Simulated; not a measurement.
## Energy of SrTiO3 along a strain of the cell

System: SrTiO3 (5 atoms in the cell).
Method: DFT PBE+U, scalar-relativistic, plane waves, PAW, Ueff = 4 eV on Ti d, no spin polarisation.

The 6 runs differ only in the geometry, by a strain of the cell at fixed fractional positions. Against run 4, the strain is εxz = 0.5 η. The structure derives from a Materials Project entry.

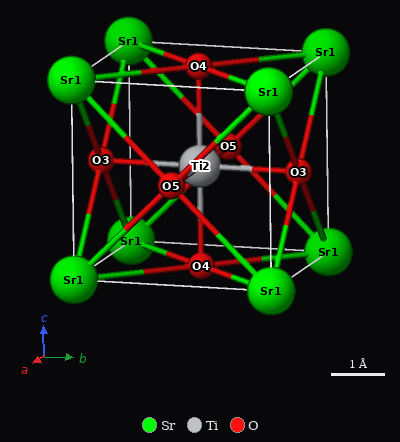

Figure 1. The structure of run 4 (ball-and-stick view of the cell of the calculation, seen slightly off an axis; atoms are numbered from 1 in the order of the input).

**Input of run 4**
```yaml
crystal:
  lattice:
    - [3.9471298193, 0.0, 0.0]
    - [0.0, 3.9471298193, 0.0]
    - [0.1776208419, 0.0, 3.9471298193]
  atoms:
    - { symbol: Sr, position: [0.0, 0.0, 0.0] }
    - { symbol: Ti, position: [0.5, 0.5, 0.5] }
    - { symbol: O, position: [0.5, 0.0, 0.5] }
    - { symbol: O, position: [0.5, 0.5, 0.0] }
    - { symbol: O, position: [0.0, 0.5, 0.5] }
basis:
  ecutwfc: 420
kpoints:
  mp_grid: { grid: [8, 8, 8] }
hamiltonian:
  xc: pbe
  hubbard: { sites: [{ species: Ti, l: d, u_eff: 4.0 }] }
scf:
  occupations: { method: gaussian, width: 0.02 }
output:
  forces: true
  stress: true
  eigenvalues: true
```

Command:
```bash
dft run input.yaml --threads 1 --pin off --max-ram 2560MiB --backend cpu --events-out ev --progress --plain --runs-dir out
```

Run 2 differs from it as follows:
```diff
-    - [0.1776208419, 0.0, 3.9471298193]
+    - [0.0592069473, 0.0, 3.9471298193]
```

**Results, with one run withheld**

```tsv
run	strain parameter η (%)	free energy per atom, from the lowest run given (meV)	pressure (GPa)	gap on the mesh (eV)
1	−4.5000	0.00	0.01	2.30
2	−3.0000	?	?	?
3	−1.5000	3.77	0.04	2.23
4	0.0000	8.54	0.07	2.19
5	1.5000	15.21	0.12	2.14
6	4.5000	34.36	0.28	2.01
```

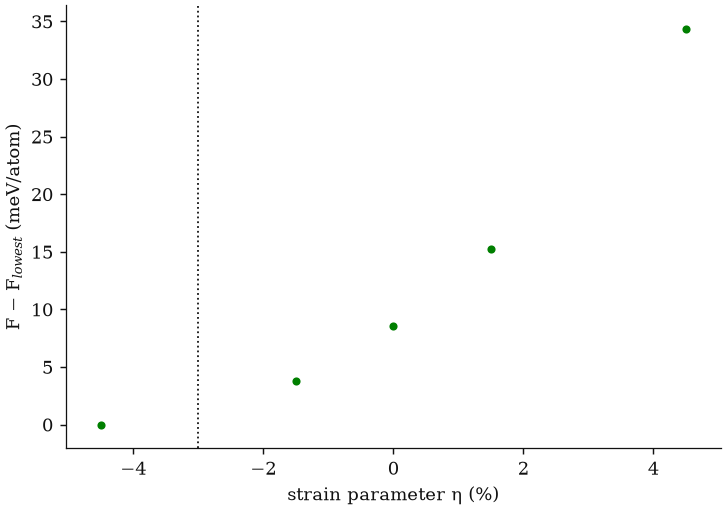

Figure 2. Free energy per atom of the runs given; the dotted line marks run 2.

Estimate the energy of run 2 from the others.

A cubic polynomial in the coordinate, fitted to the 5 runs given, misses them by at most 0.01 meV per atom. With x = η − 0.0000, it reads F = 8.5331 + 3.8128 x + 0.42698 x² + 0.00024691 x³ (meV per atom). At run 2 it gives 0.93 meV per atom, and the run itself gives 0.93. The fit has its minimum at η = −4.4823 %. The gap on the mesh goes, without turning, from 2.30 eV in run 1 to 2.01 eV in run 6; run 2 has 2.26 eV. These are gaps of this functional on this mesh, which can miss the band edges; they aren't the measured gap.

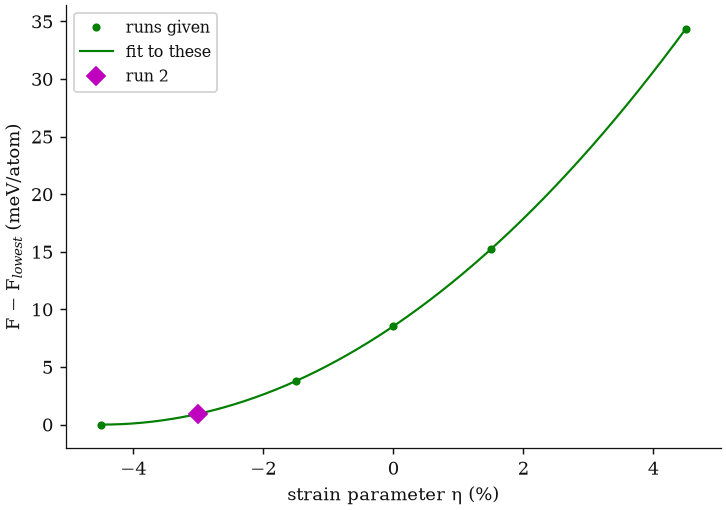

Figure 3. The fit and the withheld run.

**Output, shortened to warnings, some set-up lines, iterations and results (run 2)**
```
Basis set: ecut = 420 eV, 1213 PW (Γ), exchange–correlation on 54×54×54 points (8 copies of the dense FFT grid, shifted against one another)
Symmetry: 4 space group operations
k-points: 170 of 512
Initial density: superposition of atomic densities (chi_scale 0.1, normalization cell, long waves kept (reshape's long-wave potential 0.00 eV rms))
[...]
SCF iter   1: F=—  HF=-7751.500187 eV  |F-HF|=—  |Δ(HF+E_count)|=         —  Δρ=6.15e-2  dr2=2.85e0  ethr=3.10e-3  ⟨swp⟩=7.5  Hψ=22910  notcnv=0
SCF iter   2: F=—  HF=-7751.037714 eV  |F-HF|=—  |Δ(HF+E_count)|=   4.62e-1  Δρ=3.48e-2  dr2=5.34e-1  ethr=3.10e-3  ⟨swp⟩=3.0  Hψ=9752  notcnv=0  defer=170
SCF iter   3: F=—  HF=-7750.994498 eV  |F-HF|=—  |Δ(HF+E_count)|=   4.32e-2  Δρ=1.55e-2  dr2=1.58e-1  ethr=1.34e-3  ⟨swp⟩=2.3  Hψ=6642  notcnv=0  defer=170
SCF iter   4: F=—  HF=-7751.004471 eV  |F-HF|=—  |Δ(HF+E_count)|=   9.97e-3  Δρ=5.80e-3  dr2=1.44e-2  ethr=3.96e-4  ⟨swp⟩=2.2  Hψ=7570  notcnv=0  defer=170
SCF iter   5: F=—  HF=-7751.008607 eV  |F-HF|=—  |Δ(HF+E_count)|=   4.14e-3  Δρ=1.47e-3  dr2=1.11e-3  ethr=3.59e-5  ⟨swp⟩=2.1  Hψ=6763  notcnv=0  defer=170
SCF iter   6: F=—  HF=-7751.009137 eV  |F-HF|=—  |Δ(HF+E_count)|=   5.30e-4  Δρ=3.19e-4  dr2=5.78e-5  ethr=2.77e-6  ⟨swp⟩=2.0  Hψ=5762  notcnv=0  defer=170
SCF iter   7: F=—  HF=-7751.009182 eV  |F-HF|=—  |Δ(HF+E_count)|=   4.51e-5  Δρ=1.15e-4  dr2=9.12e-6  ethr=1.45e-7  ⟨swp⟩=2.0  Hψ=6689  notcnv=0  defer=170
SCF iter   8: F=—  HF=-7751.009183 eV  |F-HF|=—  |Δ(HF+E_count)|=   1.15e-6  Δρ=8.64e-5  dr2=3.95e-6  ethr=2.28e-8  ⟨swp⟩=2.0  Hψ=6572  notcnv=0  defer=170
SCF iter   9: F=—  HF=-7751.009182 eV  |F-HF|=—  |Δ(HF+E_count)|=   4.44e-7  Δρ=2.05e-5  dr2=2.96e-7  ethr=9.88e-9  ⟨swp⟩=2.0  Hψ=5965  notcnv=0  defer=170
SCF iter  10: F=-7751.009182 eV  HF=-7751.009182 eV  |F-HF|=8.12e-9  |Δ(HF+E_count)|=   1.75e-8  Δρ=5.22e-6  dr2=1.72e-8  ethr=2.50e-10  ⟨swp⟩=11.2  Hψ=19883  notcnv=0
SCF 1 converged in 10 iterations: F = -7751.009182 eV  dr2 = 1.72e-8
SCF converged after 10 iterations
Free energy (F): -7751.009182 eV
Harris-Foulkes:  -7751.009182 eV  (|F-HF|=8.12e-9)
Internal energy: -7751.009182 eV  (E = F + TS)
E sigma→0 (E₀):  -7751.009182 eV
Fermi energy:    10.866819 eV
--- Per-component energies (eV) ---
  E_band       = -225.078025
  E_kinetic    = 1044.887484
  E_local      = -2418.630419  (includes V_loc(G=0)·N_el)
  E_nonlocal   = 346.324523
  E_hartree    = 842.089629
  E_xc         = -496.071408
  E_vxc        = -571.661425  (∫ρ·V_xc dr)
  E_hubbard    = 3.359421  (on-site DFT+U / exact-exchange correction)
  E_vhub       = 2.323720  (the Hubbard potential's part of the band-sum identity)
  E_paw        = -4212.534264  (= ΣΔE_a)
  E_vpaw       = -312.509673  (= ΣTr[D̂ρ^β])
  E_aug_tail   = 0.007513  (compensation charges beyond the density's cutoff)
  E_ewald      = -2860.441661
  E_smearing   = -0.000000  (= −TS)
  E_closure    = -0.000000  (closes the sum)
  Σ components = -7751.009182   (vs F -7751.009182, Δ=0.00e0)
--- Forces (eV/Å), atoms counted from 1 ---
  atom   1  Sr     0.00000000     0.00000000     0.00000000
  atom   2  Ti     0.00000000     0.00000000     0.00000000
  atom   3  O      0.00000000     0.00000000     0.00000000
  atom   4  O      0.00000000     0.00000000     0.00000000
  atom   5  O      0.00000000     0.00000000     0.00000000
  max |Σ_I F_I| component: 0.00e0 eV/Å
--- Stress (GPa, compression-positive) ---
        0.003011       0.000000      -1.649933
        0.000000       0.016493       0.000000
       -1.649933       0.000000       0.029068
  P = ⅓ Tr σ = 0.0162 GPa (0.162 kbar)
Occupation matrices written to [file]
```

Timing: 5 timed runs behind this (PBE+U single point; inputs of 5 atoms) took 5.1 to 25 s of wall time each (median 24 s), on one thread of Arm Neoverse V2. The hosts were shared with other jobs. The program was a development build.
